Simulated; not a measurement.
**Geometry relaxation of SrTiO3 (part 2 of 2)**

The same run, continued: SrTiO3 (Pm-3m, 5 atoms in the cell); DFT PBE, scalar-relativistic, plane waves, PAW, no spin polarisation; cutoff 420 eV, 8×8×8 k-mesh, Gaussian smearing of 0.02 eV. The structure derives from a Materials Project entry.

Geometry of the input (Å; fractional positions):
```
3.9127  0.0000  0.0000
0.0000  3.9127  0.0000
0.0000  0.0000  3.9127
Sr 0.0000  0.0000  0.0000
Ti 0.5000  0.5000  0.5000
O  0.5000  0.0000  0.5000
O  0.5000  0.5000  0.0000
O  0.0000  0.5000  0.5000
```

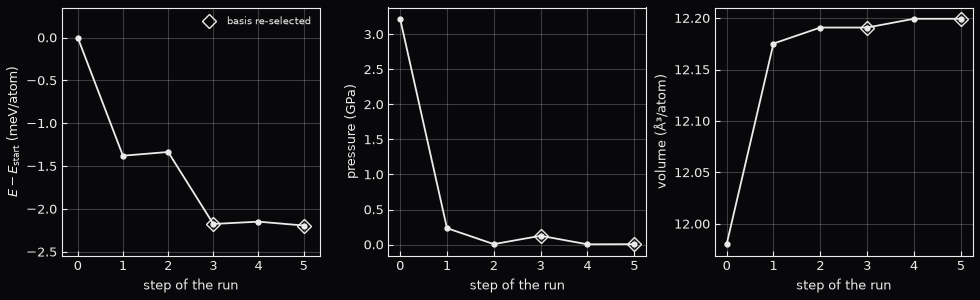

Figure 1. Progress of the relaxation, step by step (the first geometry is step 0 here and step 1 in the log).

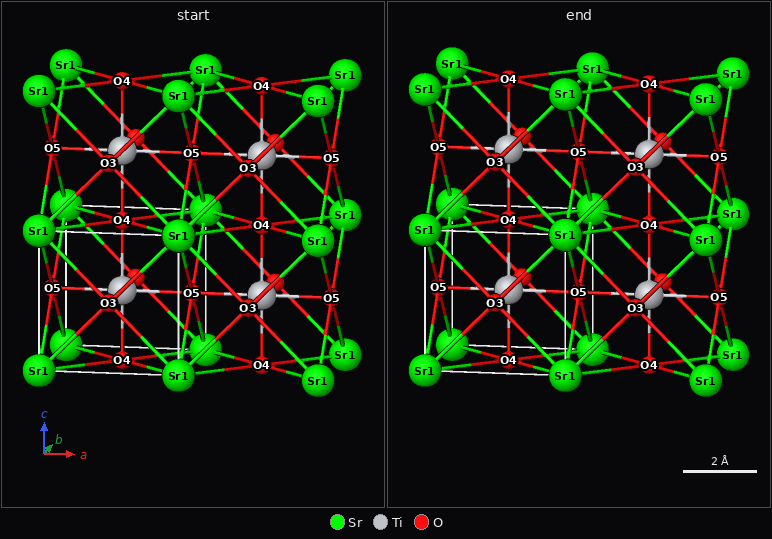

Figure 2. Before (left) and after (right) the relaxation, at one scale (ball-and-stick view of the cell of the calculation, repeated 2 × 1 × 2, seen slightly off an axis). The energy falls by 2.1 meV per atom in 3 geometry steps. All forces vanish by symmetry, so only the cell relaxes. Pressure: 3.22 GPa at the start and 0.01 GPa at the end. 1 further SCF at an unchanged geometry re-selected the plane-wave basis for the new cell. The atoms keep their places relative to the cell (all moves are under 0.005 Å). The drawn cell changes as follows: a = b = c 3.913 → 3.936 Å (+0.6 %); the volume changes by +1.8 %. Among the contacts that change: Sr1–O3 2.767 → 2.783 Å, Ti2–O3 1.956 → 1.968 Å. The space group stays Pm-3m (No. 221). The energy change given includes the shifts at the re-selections in mid-walk, which come without any move. A last SCF at the same geometry on a re-selected plane-wave basis shifts the energy by next to nothing (0.0 meV per atom). (Atoms are counted from 1 in the order of the input.)

```
basis re-selected at this cell: Δ(F+E_penalty+E_count) = -2.242e-4 eV, ΔP = +0.002 GPa vs the last step (what re-selecting the basis moved, of the pressure what is left beyond the Pulay correction that the steps carried, after the strain that the cell walked since its last selection, with what the two solves' SCF thresholds leave and, on support functions, any second-order correction that the steps lacked; it is no measure of the basis error at this ecutwfc). This SCF's stress stands 5.54e-3 GPa from its target on what of the cell is left free (relax.cell.stress_tol is 5.00e-2 GPa) and its largest allowed force component is 9.35e-30 eV/Å (relax.f_tol is 5.00e-3 eV/Å): within both
SCF converged after 6 iterations
Free energy (F): -7754.487481 eV
Harris-Foulkes:  -7754.487481 eV  (|F-HF|=1.46e-11)
Internal energy: -7754.487481 eV  (E = F + TS)
E sigma→0 (E₀):  -7754.487481 eV
Fermi energy:    10.580069 eV
--- Per-component energies (eV) ---
  E_band       = -218.261453
  E_kinetic    = 1045.753905
  E_local      = -2414.606883  (includes V_loc(G=0)·N_el)
  E_nonlocal   = 347.835205
  E_hartree    = 844.078718
  E_xc         = -495.951549
  E_vxc        = -571.538472  (∫ρ·V_xc dr)
  E_paw        = -4213.382030  (= ΣΔE_a)
  E_vpaw       = -313.870037  (= ΣTr[D̂ρ^β])
  E_aug_tail   = 0.007474  (compensation charges beyond the density's cutoff)
  E_ewald      = -2868.222321
  E_smearing   = -0.000000  (= −TS)
  E_closure    = -0.000000  (closes the sum)
  Σ components = -7754.487481   (vs F -7754.487481, Δ=0.00e0)
--- Forces (eV/Å), atoms counted from 1 ---
  atom   1  Sr     0.00000000    -0.00000000     0.00000000
  atom   2  Ti    -0.00000000    -0.00000000     0.00000000
  atom   3  O      0.00000000     0.00000000     0.00000000
  atom   4  O     -0.00000000     0.00000000     0.00000000
  atom   5  O     -0.00000000     0.00000000     0.00000000
  max |Σ_I F_I| component: 1.03e-29 eV/Å
--- Stress (GPa, compression-positive) ---
        0.005538      -0.000000      -0.000000
       -0.000000       0.005538      -0.000000
       -0.000000      -0.000000       0.005538
  P = ⅓ Tr σ = 0.0055 GPa (0.055 kbar)
--- Band table (eV; the first three rows and the last of 35) ---
  k-point 0: bands = ["-46.8336", "-23.1298", "-23.0787", "-23.0787", "-23.0787", "-7.6714", "-6.7087", "-6.7087", "-5.1173", "-5.1173", "-5.1173", "6.8672", "6.8672", "6.8672", "8.5273", "8.5273", "8.5273", "9.3006", "9.3006", "9.3006", "11.5010", "11.5010", "11.5010", "13.8371", "13.8371"]
  k-point 1: bands = ["-46.8334", "-23.1513", "-23.0783", "-23.0783", "-23.0633", "-7.6756", "-6.7159", "-6.7034", "-5.1110", "-5.1110", "-5.0178", "6.6696", "6.8598", "6.8598", "8.3318", "8.3318", "8.3975", "8.8398", "9.2057", "9.2057", "11.5228", "11.8366", "11.8366", "13.8393", "14.2896"]
  k-point 2: bands = ["-46.8330", "-23.1876", "-23.0774", "-23.0774", "-23.0417", "-7.7316", "-6.6905", "-6.6479", "-5.0958", "-5.0958", "-4.8099", "6.1736", "6.8484", "6.8484", "7.9084", "7.9084", "8.0206", "8.1124", "9.0666", "9.0666", "11.5766", "12.5153", "12.5153", "13.8432", "15.1032"]
  k-point 34: bands = ["-46.8302", "-23.1360", "-23.1360", "-23.1360", "-23.0755", "-6.3862", "-6.3862", "-6.3862", "-5.3593", "-5.3593", "-5.3593", "5.0880", "5.5861", "5.5861", "6.0057", "6.0057", "6.0057", "9.6592", "9.6592", "9.6592", "13.9970", "13.9970", "13.9970", "16.5426", "16.5426"]
--- Relaxed structure (4 steps of the walk, 4 accepted, 2 SCFs on fresh bases) ---
  F+E_penalty+E_count = -7754.48748118 eV   max|allowed force component| = 9.348e-30 eV/Å   (the final SCF, on the basis selected at the relaxed cell)
  cell:  # Å, volume = 60.9965 Å³
    - [3.9364226292589586, 2.32716534946791e-34, 2.5679065925163143e-34]
    - [-8.82717891177483e-35, 3.9364226292589586, 3.209883240645393e-35]
    - [1.925929944387236e-34, 0.0, 3.9364226292589586]
  atoms:
    - { symbol: Sr, position: [9.325359070956304e-37, -2.5636725963897446e-38, 2.5636725967767974e-38] }
    - { symbol: Ti, position: [0.5, 0.5, 0.5] }
    - { symbol: O, position: [0.5, 1.0254690386281496e-37, 0.5] }
    - { symbol: O, position: [0.5, 0.5, -3.8455088953048526e-38] }
    - { symbol: O, position: [-5.896446972260118e-37, 0.5, 0.5] }
```

### Trajectory as extended XYZ (Å, eV, eV/Å), 6 frames, from step=1 to step=6
```
5
Lattice="3.9127 0.0000 0.0000 0.0000 3.9127 0.0000 0.0000 0.0000 3.9127" Properties=species:S:1:pos:R:3:forces:R:3 step=1 energy=-7754.47651 pressure_GPa=3.22
Sr    0.0000    0.0000    0.0000    0.0000   0.0000   0.0000
Ti    1.9564    1.9564    1.9564    0.0000   0.0000   0.0000
O     1.9564    0.0000    1.9564    0.0000   0.0000   0.0000
O     1.9564    1.9564    0.0000    0.0000   0.0000   0.0000
O     0.0000    1.9564    1.9564    0.0000   0.0000   0.0000
5
Lattice="3.9338 0.0000 0.0000 0.0000 3.9338 0.0000 0.0000 0.0000 3.9338" Properties=species:S:1:pos:R:3:forces:R:3 step=2 energy=-7754.48341 pressure_GPa=0.23
Sr    0.0000    0.0000    0.0000    0.0000   0.0000   0.0000
Ti    1.9669    1.9669    1.9669    0.0000   0.0000   0.0000
O     1.9669    0.0000    1.9669    0.0000   0.0000   0.0000
O     1.9669    1.9669    0.0000    0.0000   0.0000   0.0000
O     0.0000    1.9669    1.9669    0.0000   0.0000   0.0000
5
Lattice="3.9355 0.0000 0.0000 0.0000 3.9355 0.0000 0.0000 0.0000 3.9355" Properties=species:S:1:pos:R:3:forces:R:3 step=3 energy=-7754.48319 pressure_GPa=0.01
Sr    0.0000    0.0000    0.0000    0.0000   0.0000   0.0000
Ti    1.9678    1.9678    1.9678    0.0000   0.0000   0.0000
O     1.9678    0.0000    1.9678    0.0000   0.0000   0.0000
O     1.9678    1.9678    0.0000    0.0000   0.0000   0.0000
O     0.0000    1.9678    1.9678    0.0000   0.0000   0.0000
5
Lattice="3.9355 0.0000 0.0000 0.0000 3.9355 0.0000 0.0000 0.0000 3.9355" Properties=species:S:1:pos:R:3:forces:R:3 step=4 energy=-7754.48739 pressure_GPa=0.12
Sr    0.0000    0.0000    0.0000    0.0000   0.0000   0.0000
Ti    1.9678    1.9678    1.9678    0.0000   0.0000   0.0000
O     1.9678    0.0000    1.9678    0.0000   0.0000   0.0000
O     1.9678    1.9678    0.0000    0.0000   0.0000   0.0000
O     0.0000    1.9678    1.9678    0.0000   0.0000   0.0000
5
Lattice="3.9364 0.0000 0.0000 0.0000 3.9364 0.0000 0.0000 0.0000 3.9364" Properties=species:S:1:pos:R:3:forces:R:3 step=5 energy=-7754.48726 pressure_GPa=0.00
Sr    0.0000    0.0000    0.0000    0.0000   0.0000   0.0000
Ti    1.9682    1.9682    1.9682    0.0000   0.0000   0.0000
O     1.9682    0.0000    1.9682    0.0000   0.0000   0.0000
O     1.9682    1.9682    0.0000    0.0000   0.0000   0.0000
O     0.0000    1.9682    1.9682    0.0000   0.0000   0.0000
5
Lattice="3.9364 0.0000 0.0000 0.0000 3.9364 0.0000 0.0000 0.0000 3.9364" Properties=species:S:1:pos:R:3:forces:R:3 step=6 energy=-7754.48748 pressure_GPa=0.01
Sr    0.0000    0.0000    0.0000    0.0000   0.0000   0.0000
Ti    1.9682    1.9682    1.9682    0.0000   0.0000   0.0000
O     1.9682    0.0000    1.9682    0.0000   0.0000   0.0000
O     1.9682    1.9682    0.0000    0.0000   0.0000   0.0000
O     0.0000    1.9682    1.9682    0.0000   0.0000   0.0000
```

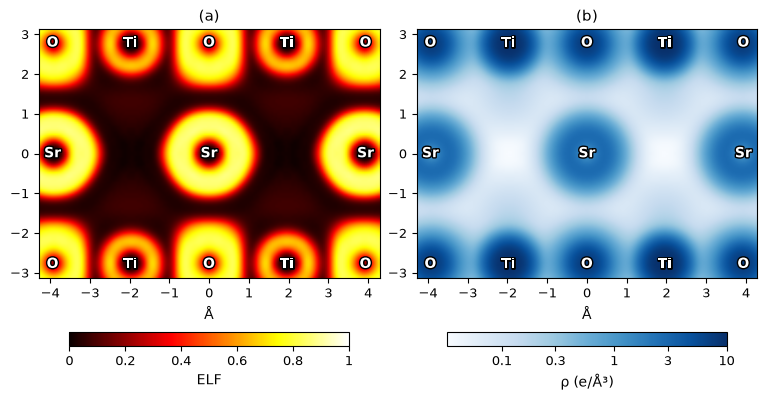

Figure 3. (a) electron localisation function; (b) valence pseudo-density on the (11̄0) plane of the conventional cell. The plane passes through Sr, Ti and O nuclei. Ti–O (1.97 Å): the density is about 0.68 e/Å³ at the midpoint; the ELF is about 0.20 at the midpoint. Sr–O (2.78 Å): ρ is about 0.14 e/Å³ halfway; the ELF is about 0.05 at the midpoint, which marks a contact without a shared pair. Away from the nuclei the density in this plane falls to 0.03 e/Å³ at its lowest. The strong features right at Sr and Ti lie inside the PAW spheres (semicore, d or f shells) and say nothing about bonding. The plotted fields are those of the smooth pseudo-waves, so they aren't physical inside the PAW spheres.

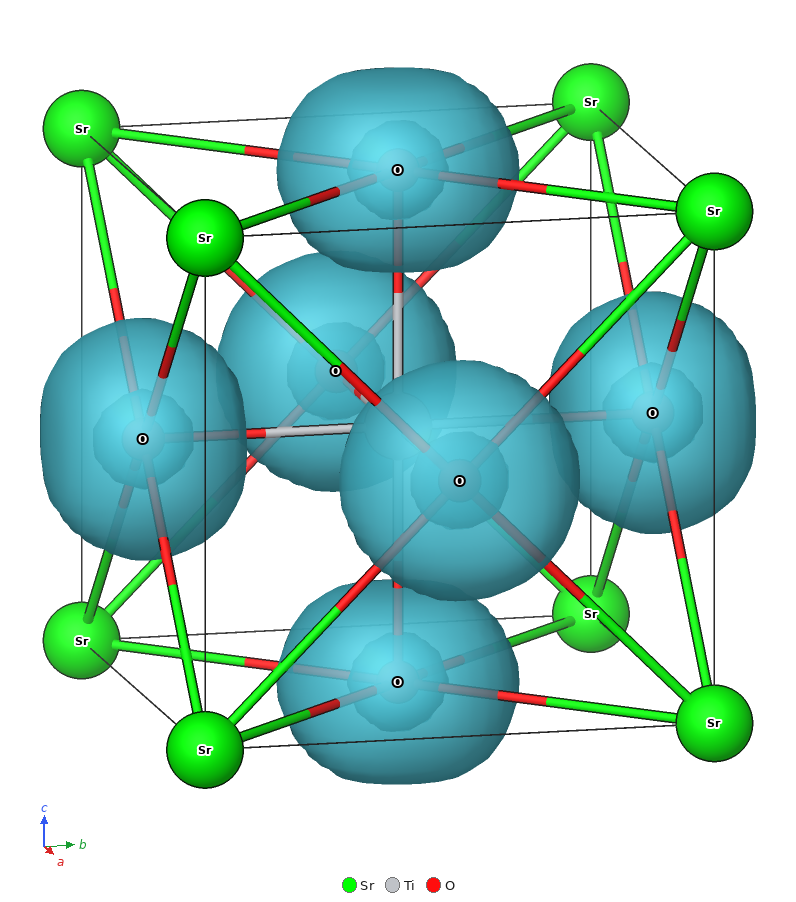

Figure 4. Isosurface of the electron localisation function at 0.7 (cyan), seen slightly off an axis. Core shells and regions of very low density are left out. Sticks mark near contacts. The outline is the cell set on symmetry axes. Profiles from the grid: Ti–O (1.97 Å): the ELF is about 0.20 at the midpoint. Sr–O (2.78 Å): the ELF is about 0.05 at the midpoint, which marks a largely ionic contact.

### Key numbers

| quantity | value |
| --- | --- |
| outcome | converged |
| space group (tolerance 0.01 Å) | Pm-3m (221) |
| electrons treated | 40 |
| free energy | −7754.4875 eV |
| Fermi energy | 10.580 eV |
| gap on the k-point mesh | 1.84 eV |
| pressure | 0.01 GPa |
| final volume | 61.00 Å³ |
| largest force (length of the vector) at the end | under 0.001 eV/Å |
| final cell | a = 3.936 Å, b = 3.936 Å, c = 3.936 Å, α = 90.00°, β = 90.00°, γ = 90.00° |
| wall time | 33 s (CPU time 59 s) |
| peak memory | 0.48 GiB |

Hardware: 8 threads of AMD EPYC (Zen 3). The host was shared, and the program was a development build.
